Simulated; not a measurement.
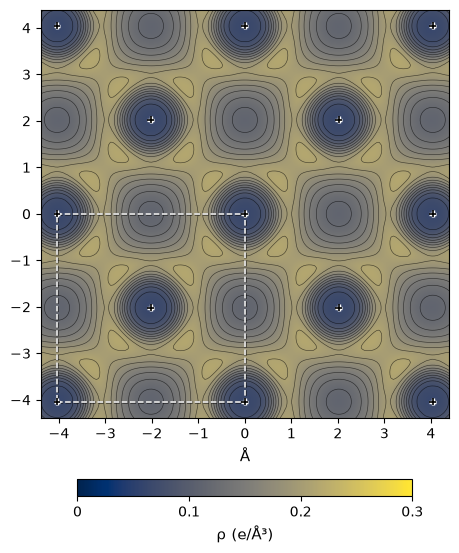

The valence charge density (pseudo) on a plane through atoms (crosses mark nuclei in the plane).

The calculation used DFT PBE, scalar-relativistic, plane waves, PAW.

Candidates:
A. Al₁₂H₂C (slab), a = 5.71 Å, b = 5.71 Å, c = 24.28 Å, α = 90.00°, β = 90.00°, γ = 120.00°. 
B. Al, a = 4.04 Å, b = 4.04 Å, c = 4.04 Å, α = 90.00°, β = 90.00°, γ = 90.00°. Space group Fm-3m; computed without spin polarisation.
C. MnAl₁₅Ru₁₆ (cell with a defect), a = 8.50 Å, b = 8.50 Å, c = 8.50 Å, α = 60.00°, β = 60.00°, γ = 60.00°. Spin-polarised.

> Which system is this?

Candidate B: Al on the (001) plane of the conventional cell, which holds Al. Al–Al (2.86 Å): ρ is about 0.2 e/Å³ halfway.

Run times: 3 timed runs behind this took 2.4 s to 2.5 min of wall time each, on 2 to 4 threads of various Arm Neoverse and Intel Xeon processors. The hosts were shared, so the times are rough. The program was a development build.
